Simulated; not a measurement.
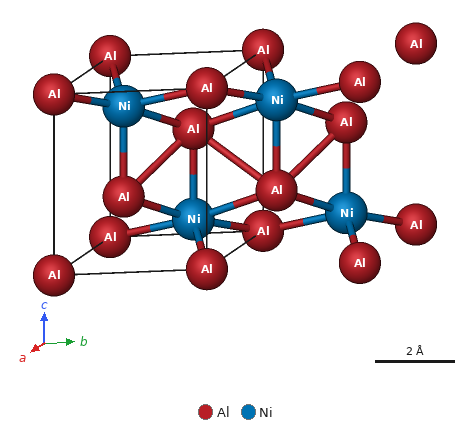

**Figure 1.** The input geometry (ball-and-stick view of the cell of the calculation, repeated 1 × 2 × 1, seen slightly off an axis).

# Geometry relaxation, with input and output: Al₃Ni₂

System: Al₃Ni₂ (5 atoms in the cell).
Method: DFT PBE, scalar-relativistic, plane waves, PAW, no spin polarisation.

The structure derives from a Materials Project entry. It belongs to a series of runs on one base structure; here: equal strain along all axes, cell held, atoms relaxed: -3.0 %.

## Output
```
Warning: output.stress: scf.convergence.dr2_threshold = 6.4e-8 eV (the default of a walk held to its f_tol) is looser than the 5e-10 eV advised for a printed stress (1e-10 eV for each atom of the cell: 5). What an SCF threshold leaves in a stress goes as its square root, and in the free energy as the threshold itself, and one threshold admits the most on a small cell: of the crystals measured, under no hybrid functional and no lock of the moments, on runs that ended without the residual-converged pass, on stresses that held no estimate of that error, the worst erred by over 100 MPa in a component at 1e-7 eV an atom and by under 5 at 1e-10. Every solve of this run answers to scf.convergence.dr2_threshold, and the tensor of one is reported: a single SCF on the reported geometry and on this run's grids (its basis.xc_grid and basis.ecutrho_ratio typed), with scf.convergence.dr2_threshold at 5e-10 eV or tighter, prints it and tightens no other solve. Else set scf.convergence.dr2_threshold to 5e-10 eV or tighter. The threshold is an SCF's pass mark: one that does not reach it within its budget of iterations ends unconverged, or closes short of it on a stop that the run arms, and scf.convergence.dr2_threshold's page says what that costs each kind of run
Engine: dft, x86_64-unknown-linux-gnu
Pseudopotentials: kind: paw
Pseudopotential: Al, paw, valence charge 3, recommended cutoff 420 eV (normal), Al.paw
Pseudopotential: Ni, paw, valence charge 18, recommended cutoff 420 eV (normal), Ni.paw
Functional definition: PBE
  parameter kappa = 0.804
  parameter beta = 0.06672455060314922
  exchange = pbe_x(kappa = kappa, mu = beta*pi^2/3)
  correlation = pbe_c(beta = beta)
Crystal: 5 atoms, lattice volume = 63.368 Å³
Basis set: ecut = 420 eV, 1263 PW (Γ), exchange–correlation on 54×54×64 points (8 copies of the dense FFT grid, shifted against one another)
Bands: 28, of which v1, the nominal top of the filled ones, is band 23 counted from 1 (22 counted from 0)
Symmetry: 12 space group operations
Space group: P-3m1 (ITA 164), of the structure as read, at distance tolerance 4.0e-5 Å
k-points: 131 of 1152
Non-local potential: Al, projectors of the file, l = 0: 2, l = 1: 2, l = 2: 1
Non-local potential: Ni, projectors of the file, l = 0: 3, l = 1: 2, l = 2: 3, l = 3: 1
PAW form: soft (Blöchl's): semilocal exchange-correlation on the pseudo side does not see the compensation charge
PAW one-centre angular grid: Al, 110 points (default); XC on 64 Gauss nodes
PAW one-centre angular grid: Ni, 590 points (default); XC on 64 Gauss nodes
Initial density: superposition of atomic densities (neutral atoms: chi_scale 0, normalization atom), corrected by the library's trained network
Initial wavefunctions: pseudopotential atomic-orbital guess
Functional: x = pbe(κ = 0.804, μ = 0.2195149727645171), c = pbe(β = 0.06672455060314922)
SCF iter   1: F=—  HF=-13294.761194 eV  |F-HF|=—  |Δ(HF+E_count)|=         —  Δρ=3.29e-3  dr2=5.36e-3  ethr=1.77e-3  ⟨swp⟩=6.3  Hψ=16821  notcnv=0
preconditioner: auto → Kerker (q_TF=auto, 2.577 Å⁻¹)  [metal: Δε(μ)=0.010 eV  Ē_g=7.105 eV  σ=0.100 eV  W_gap=0.06  n_scr=20 (ndim 8)  ℏωp=25.1 eV  f_vac=0.000  D(μ)=1.21/eV (n_scr^D=8)]
SCF iter   2: F=—  HF=-13294.760166 eV  |F-HF|=—  |Δ(HF+E_count)|=   1.03e-3  Δρ=1.75e-3  dr2=1.89e-3  ethr=1.19e-5  ⟨swp⟩=2.1  Hψ=6118  notcnv=0
SCF iter   3: F=—  HF=-13294.759865 eV  |F-HF|=—  |Δ(HF+E_count)|=   3.01e-4  Δρ=6.48e-4  dr2=1.93e-4  ethr=4.21e-6  ⟨swp⟩=2.0  Hψ=5059  notcnv=0
SCF iter   4: F=—  HF=-13294.759777 eV  |F-HF|=—  |Δ(HF+E_count)|=   8.87e-5  Δρ=1.50e-4  dr2=2.09e-5  ethr=4.30e-7  ⟨swp⟩=2.2  Hψ=4796  notcnv=0
SCF iter   5: F=—  HF=-13294.759771 eV  |F-HF|=—  |Δ(HF+E_count)|=   5.51e-6  Δρ=1.37e-4  dr2=1.16e-5  ethr=4.64e-8  ⟨swp⟩=2.0  Hψ=5274  notcnv=0
SCF iter   6: F=—  HF=-13294.759769 eV  |F-HF|=—  |Δ(HF+E_count)|=   1.67e-6  Δρ=5.32e-5  dr2=1.73e-6  ethr=2.58e-8  ⟨swp⟩=1.1  Hψ=3521  notcnv=0
SCF iter   7: F=-13294.759769 eV  HF=-13294.759769 eV  |F-HF|=1.92e-8  |Δ(HF+E_count)|=   2.93e-7  Δρ=6.34e-6  dr2=4.96e-8  ethr=3.56e-9  ⟨swp⟩=11.7  Hψ=28166  notcnv=0
SCF 1 converged in 7 iterations: F = -13294.759769 eV  dr2 = 4.96e-8
  greatest PAW one-centre occupation: 1.000 electrons in one spin orbital (limit 2), on the Ni atom at site 4 (counted from 0), in its partial waves of l = 1
relax step   1: F+E_penalty+E_count = -13294.75976909 eV  Δ(F+E_penalty+E_count) = +0.000e0 eV  max|allowed force component| = 4.695e-2 eV/Å  Δτ_max = 0.0000 Å  (7 SCF iters, dr2 threshold 1.60e-6 eV, accepted)
Initial density: handed on by an earlier stage of this run
Initial wavefunctions: those handed on with the density
iter 1 solved again at ethr=7.21e-8 eV; its pass at ethr=3.10e-3 eV (dr2=3.24e-5 eV) is discarded
SCF iter   1: F=—  HF=-13294.759965 eV  |F-HF|=—  |Δ(HF+E_count)|=         —  Δρ=1.38e-4  dr2=3.20e-5  ethr=7.21e-8  ⟨swp⟩=1.1  Hψ=10513  notcnv=0
preconditioner: auto → Kerker (q_TF=auto, 2.577 Å⁻¹)  [metal: Δε(μ)=0.002 eV  Ē_g=7.110 eV  σ=0.100 eV  W_gap=0.01  n_scr=20 (ndim 8)  ℏωp=25.1 eV  f_vac=0.000  D(μ)=1.23/eV (n_scr^D=8)]
SCF iter   2: F=—  HF=-13294.759887 eV  |F-HF|=—  |Δ(HF+E_count)|=   7.77e-5  Δρ=7.85e-5  dr2=1.26e-5  ethr=7.11e-8  ⟨swp⟩=1.0  Hψ=3515  notcnv=0
SCF iter   3: F=—  HF=-13294.759884 eV  |F-HF|=—  |Δ(HF+E_count)|=   3.19e-6  Δρ=2.37e-5  dr2=4.66e-7  ethr=2.80e-8  ⟨swp⟩=2.0  Hψ=5178  notcnv=0
iter 4 did not close the SCF: its close was put off for the readings that it lacked (scf_convergence_deferred on its scf_iter line)
SCF iter   4: F=-13294.759884 eV  HF=-13294.759884 eV  |F-HF|=3.86e-8  |Δ(HF+E_count)|=   8.39e-8  Δρ=9.25e-6  dr2=4.87e-8  ethr=1.04e-9  ⟨swp⟩=2.2  Hψ=4887  notcnv=0
iter 5 did not close the SCF: its close was put off for the readings that it lacked (scf_convergence_deferred on its scf_iter line)
SCF iter   5: F=-13294.759884 eV  HF=-13294.759884 eV  |F-HF|=1.99e-9  |Δ(HF+E_count)|=   1.53e-8  Δρ=1.82e-6  dr2=3.09e-9  ethr=1.08e-10  ⟨swp⟩=2.1  Hψ=5335  notcnv=0
SCF iter   6: F=-13294.759884 eV  HF=-13294.759884 eV  |F-HF|=1.56e-10  |Δ(HF+E_count)|=  7.80e-10  Δρ=5.48e-7  dr2=3.19e-10  ethr=6.88e-12  ⟨swp⟩=7.9  Hψ=22464  notcnv=0
SCF 2 converged in 6 iterations: F = -13294.759884 eV  dr2 = 3.19e-10
relax step   2: F+E_penalty+E_count = -13294.75988403 eV  Δ(F+E_penalty+E_count) = -1.149e-4 eV  max|allowed force component| = 2.284e-2 eV/Å  Δτ_max = 0.0012 Å  (6 SCF iters, dr2 threshold 1.38e-7 eV, accepted)
SCF iter   1: F=—  HF=-13294.760008 eV  |F-HF|=—  |Δ(HF+E_count)|=         —  Δρ=1.64e-4  dr2=4.95e-5  ethr=7.64e-7  ⟨swp⟩=2.0  Hψ=7666  notcnv=0  defer=1
preconditioner: auto → Kerker (q_TF=auto, 2.577 Å⁻¹)  [metal: Δε(μ)=0.017 eV  Ē_g=7.110 eV  σ=0.100 eV  W_gap=0.09  n_scr=20 (ndim 8)  ℏωp=25.1 eV  f_vac=0.000  D(μ)=1.23/eV (n_scr^D=8)]
SCF iter   2: F=—  HF=-13294.759933 eV  |F-HF|=—  |Δ(HF+E_count)|=   7.56e-5  Δρ=9.60e-5  dr2=1.99e-5  ethr=1.10e-7  ⟨swp⟩=1.0  Hψ=4716  notcnv=0  defer=1
SCF iter   3: F=—  HF=-13294.759927 eV  |F-HF|=—  |Δ(HF+E_count)|=   5.23e-6  Δρ=2.58e-5  dr2=6.26e-7  ethr=4.42e-8  ⟨swp⟩=2.0  Hψ=5178  notcnv=0  defer=1
SCF iter   4: F=—  HF=-13294.759927 eV  |F-HF|=—  |Δ(HF+E_count)|=   1.29e-7  Δρ=1.25e-5  dr2=8.04e-8  ethr=1.39e-9  ⟨swp⟩=2.4  Hψ=5413  notcnv=0  defer=1
iter 5 did not close the SCF: its close was put off for the readings that it lacked (scf_convergence_deferred on its scf_iter line)
SCF iter   5: F=-13294.759927 eV  HF=-13294.759927 eV  |F-HF|=4.17e-9  |Δ(HF+E_count)|=   2.24e-8  Δρ=3.43e-6  dr2=6.87e-9  ethr=1.79e-10  ⟨swp⟩=2.0  Hψ=5204  notcnv=0  defer=1
SCF iter   6: F=-13294.759927 eV  HF=-13294.759927 eV  |F-HF|=2.53e-10  |Δ(HF+E_count)|=   1.17e-9  Δρ=8.28e-7  dr2=8.45e-10  ethr=1.53e-11  ⟨swp⟩=8.1  Hψ=23111  notcnv=0
SCF 3 converged in 6 iterations: F = -13294.759927 eV  dr2 = 8.45e-10
relax step   3: F+E_penalty+E_count = -13294.75992733 eV  Δ(F+E_penalty+E_count) = -4.330e-5 eV  max|allowed force component| = 7.852e-4 eV/Å  Δτ_max = 0.0011 Å  (6 SCF iters, accepted)
```

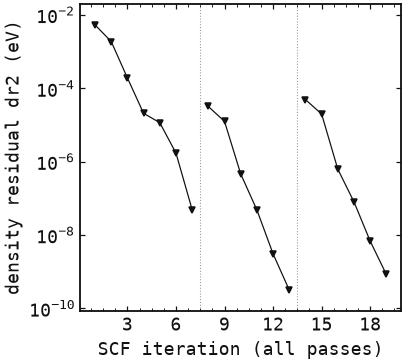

**Figure 2.** Convergence of the self-consistent field: density residual dr2 against the SCF iteration. The dotted lines part the SCF passes of the relaxation: geometry steps, rejected trials and re-solves on a re-selected basis. The passes take 7, 6 and 6 iterations.

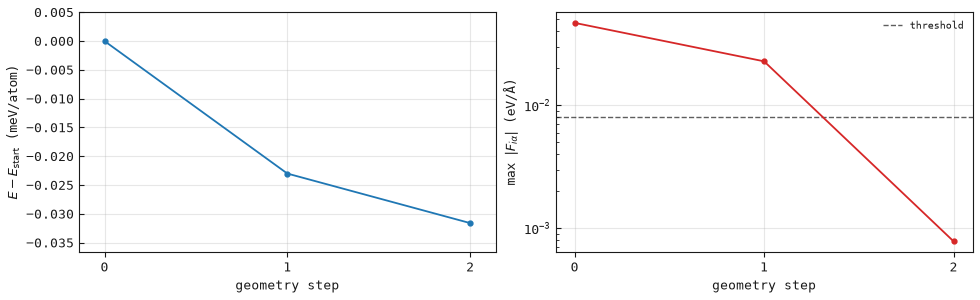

**Figure 3.** Progress of the relaxation, step by step (the first geometry is step 0 here and step 1 in the log). Over 2 geometry steps the energy falls by next to nothing (0.0 meV per atom). The largest force component goes from 0.047 to 0.00078 eV/Å. No atom moves by more than 0.005 Å. The cell stays as it was. The space group stays P-3m1 (No. 164).

```
SCF converged after 6 iterations
Free energy (F): -13294.759927 eV
Harris-Foulkes:  -13294.759927 eV  (|F-HF|=2.53e-10)
Internal energy: -13294.753768 eV  (E = F + TS)
E sigma→0 (E₀):  -13294.756848 eV
Entropy (-TS):   -0.006159 eV (-1.232 meV/atom)
Fermi energy:    12.321014 eV
--- Per-component energies (eV) ---
  E_band       = -725.156764
  E_kinetic    = 650.546179
  E_local      = -10062.951208  (includes V_loc(G=0)·N_el)
  E_nonlocal   = 1298.820936
  E_hartree    = 4382.734665
  E_xc         = -295.836409
  E_vxc        = -314.884606  (∫ρ·V_xc dr)
  E_paw        = -4662.153886  (= ΣΔE_a)
  E_vpaw       = -1062.159458  (= ΣTr[D̂ρ^β])
  E_aug_tail   = 0.001040  (compensation charges beyond the density's cutoff)
  E_ewald      = -4605.915086
  E_smearing   = -0.006159  (= −TS)
  E_closure    = -0.000000  (closes the sum)
  Σ components = -13294.759927   (vs F -13294.759927, Δ=0.00e0)
--- Forces (eV/Å), atoms counted from 1 ---
  atom   1  Al     0.00000000     0.00000000     0.00000000
  atom   2  Al    -0.00000000     0.00000000     0.00045710
  atom   3  Al     0.00000000    -0.00000000    -0.00045710
  atom   4  Ni     0.00000000    -0.00000000     0.00078519
  atom   5  Ni    -0.00000000     0.00000000    -0.00078519
  max |Σ_I F_I| component: 4.63e-18 eV/Å
--- Stress (GPa, compression-positive) ---
       14.441469      -0.000000       0.000000
       -0.000000      14.441469      -0.000000
        0.000000      -0.000000      15.389056
  P = ⅓ Tr σ = 14.7573 GPa (147.573 kbar)
--- Band table (eV; the first three rows and the last of 131) ---
  k-point 0: bands = ["-91.2005", "-91.1938", "-51.6378", "-51.6194", "-51.6035", "-51.6035", "-51.5775", "-51.5775", "1.3312", "6.8362", "7.2808", "8.4898", "8.4898", "9.0820", "9.0820", "10.0314", "10.0314", "10.4658", "10.5214", "10.5214", "10.9362", "13.6177", "13.6177", "15.6161", "15.6161", "17.0264", "17.5236", "19.5981"]
  k-point 1: bands = ["-91.2005", "-91.1938", "-51.6378", "-51.6195", "-51.6035", "-51.6035", "-51.5775", "-51.5775", "1.4320", "6.0190", "7.8255", "8.4745", "8.4745", "9.0667", "9.0667", "10.0624", "10.0624", "10.2943", "10.5307", "10.5307", "11.5700", "13.7245", "13.7245", "15.6506", "15.6506", "17.0503", "17.5283", "18.7399"]
  k-point 2: bands = ["-91.2005", "-91.1938", "-51.6378", "-51.6196", "-51.6035", "-51.6035", "-51.5775", "-51.5775", "1.7292", "4.9574", "8.2254", "8.4397", "8.4397", "9.0289", "9.0289", "10.1521", "10.1521", "10.1922", "10.5350", "10.5350", "12.8764", "14.0422", "14.0422", "15.7319", "15.7319", "17.0906", "17.5726", "17.6730"]
  k-point 130: bands = ["-91.1972", "-91.1972", "-51.6338", "-51.6338", "-51.6077", "-51.5857", "-51.5857", "-51.5739", "6.2907", "6.4949", "6.4949", "6.8818", "6.8818", "7.6056", "9.4387", "9.4387", "9.5188", "10.2058", "10.3788", "10.3788", "10.5698", "10.8586", "10.8586", "12.1884", "18.4309", "19.3481", "19.3481", "20.5206"]
--- Relaxed structure (3 steps of the walk, 3 accepted, 0 SCFs on fresh bases) ---
  F+E_penalty+E_count = -13294.75992733 eV   max|allowed force component| = 7.852e-4 eV/Å
  atoms:
    - { symbol: Al, position: [-1.0645603922025502e-35, -1.2287235568224593e-35, -4.005435238973015e-36] }
    - { symbol: Al, position: [0.3333333333333333, 0.6666666666666666, 0.6460345899803585] }
    - { symbol: Al, position: [0.6666666666666667, 0.33333333333333326, 0.3539654100196415] }
    - { symbol: Ni, position: [0.3333333333333333, 0.6666666666666666, 0.14744481199400808] }
    - { symbol: Ni, position: [0.6666666666666667, 0.33333333333333326, 0.8525551880059922] }
```

## Trajectory as extended XYZ (Å, eV, eV/Å), 3 frames, from step=1 to step=3
```
5
Lattice="3.9215 0.0000 0.0000 -1.9607 3.3961 0.0000 0.0000 0.0000 4.7582" Properties=species:S:1:pos:R:3:forces:R:3 step=1 energy=-13294.75977
Al    0.0000    0.0000    0.0000    0.0000   0.0000   0.0000
Al    0.0000    2.2641    3.0763    0.0000   0.0000  -0.0469
Al    1.9607    1.1320    1.6819    0.0000   0.0000   0.0469
Ni    0.0000    2.2641    0.7002    0.0000   0.0000   0.0360
Ni    1.9607    1.1320    4.0580    0.0000   0.0000  -0.0360
5
Lattice="3.9215 0.0000 0.0000 -1.9607 3.3961 0.0000 0.0000 0.0000 4.7582" Properties=species:S:1:pos:R:3:forces:R:3 step=2 energy=-13294.75988
Al    0.0000    0.0000    0.0000    0.0000   0.0000   0.0000
Al    0.0000    2.2641    3.0750    0.0000   0.0000  -0.0228
Al    1.9607    1.1320    1.6832    0.0000   0.0000   0.0228
Ni    0.0000    2.2641    0.7007    0.0000   0.0000   0.0212
Ni    1.9607    1.1320    4.0575    0.0000   0.0000  -0.0212
5
Lattice="3.9215 0.0000 0.0000 -1.9607 3.3961 0.0000 0.0000 0.0000 4.7582" Properties=species:S:1:pos:R:3:forces:R:3 step=3 energy=-13294.75993
Al    0.0000    0.0000    0.0000    0.0000   0.0000   0.0000
Al    0.0000    2.2641    3.0740    0.0000   0.0000   0.0005
Al    1.9607    1.1320    1.6842    0.0000   0.0000  -0.0005
Ni    0.0000    2.2641    0.7016    0.0000   0.0000   0.0008
Ni    1.9607    1.1320    4.0566    0.0000   0.0000  -0.0008
```

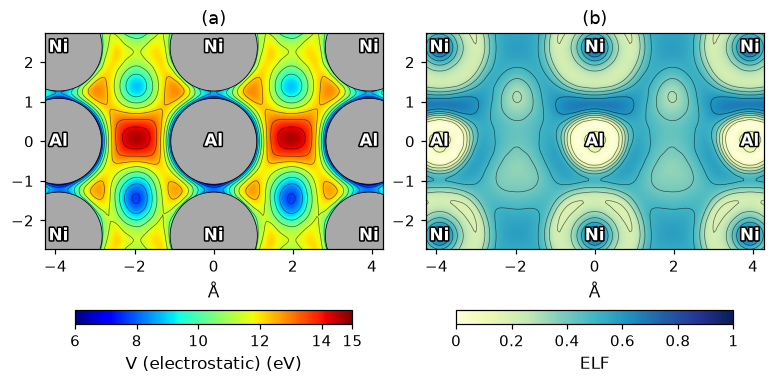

**Figure 4.** (a) electrostatic potential energy of an electron; (b) electron localisation function on the (100) plane of the conventional cell. Grey discs, where drawn, cover atomic cores. Atoms in the plane: Al and Ni. Al–Ni (2.39 Å): the ELF is about 0.40 at the midpoint, as expected for metallic bonding. The strong features right at Ni lie inside the PAW spheres (semicore, d or f shells) and say nothing about bonding. Outside the cores the potential energy rises away from the atoms and is highest about 1.6 Å from the nearest atoms; outside the discs it spans about 8 eV, and its zero is arbitrary. The fields are those of the smooth PAW valence density.

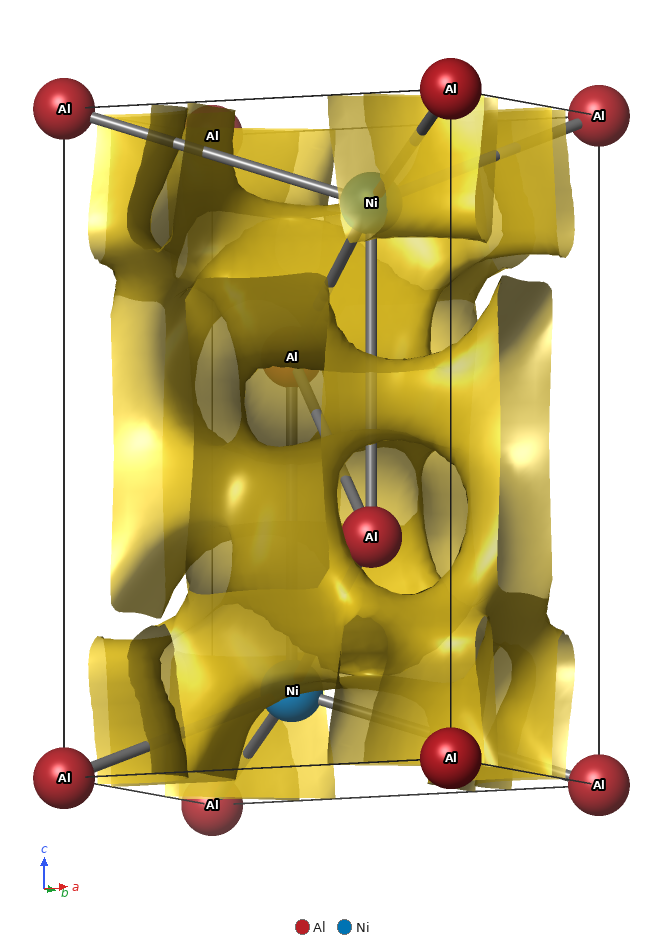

**Figure 5.** Isosurface of the electron localisation function at 0.5 (yellow), seen at an oblique angle. Only the valence region is drawn (cores and ρ < 0.01 e/Å³ removed). Sticks mark near contacts. The outline is the cell set on symmetry axes. Values along some short contacts: Al–Ni (2.37 Å): the ELF is about 0.40 at the midpoint, as expected for nearly free electrons, as in a simple metal. Al–Al (2.66 Å): the ELF peaks at about 0.70 between the atoms.

The run was set up as follows.

## The input
```yaml
crystal:
  lattice:
    - [3.9214598363, 0.0, 0.0]
    - [-1.9607299181, 3.3960838381, 0.0]
    - [0.0, 0.0, 4.7582049401]
  atoms:
    - { symbol: Al, position: [0.0, 0.0, 0.0] }
    - { symbol: Al, position: [0.3333333333, 0.6666666667, 0.6465216084] }
    - { symbol: Al, position: [0.6666666667, 0.3333333333, 0.3534783916] }
    - { symbol: Ni, position: [0.3333333333, 0.6666666667, 0.1471577707] }
    - { symbol: Ni, position: [0.6666666667, 0.3333333333, 0.8528422293] }
basis:
  ecutwfc: 420
kpoints:
  mp_grid: { grid: [12, 12, 8] }
hamiltonian:
  xc: pbe
scf:
  occupations: { method: gaussian, width: 0.1 }
output:
  forces: true
  stress: true
  eigenvalues: true
  write_density: true
  write_potential: true
  elf: true
  volumetric_format: npy
relax:
  adjacent_minimum: "off"
  f_tol: 0.008
  max_steps: 40
```

Run as:
```bash
dft run input.yaml --threads 1 --pin off --max-ram 2560MiB --backend cpu --events-out ev --progress --plain --runs-dir out
```

## Summary

| quantity | value |
| --- | --- |
| outcome | converged |
| space group (tolerance 0.01 Å) | P-3m1 (164) |
| electrons treated | 45 |
| free energy | −13294.7599 eV |
| Fermi energy | 12.321 eV |
| gap on the k-point mesh | none (metallic) |
| pressure | 14.76 GPa |
| final volume | 63.37 Å³ |
| largest force (length of the vector) at the end | 0.001 eV/Å |
| final cell | a = 3.921 Å, b = 3.921 Å, c = 4.758 Å, α = 90.00°, β = 90.00°, γ = 120.00° |
| hardware | 1 thread of Intel Xeon (Granite Rapids), 64 GiB of memory available, shared host |
| wall time | 20 s |
| peak memory | 0.5 GiB |

## Remarks

Warnings of the run: the SCF threshold is looser than advised for the printed stress. The run has no spin polarisation, so a magnetic state may lie lower. The cell is under a pressure of 14.8 GPa at this level, so it is not at its volume of zero pressure.
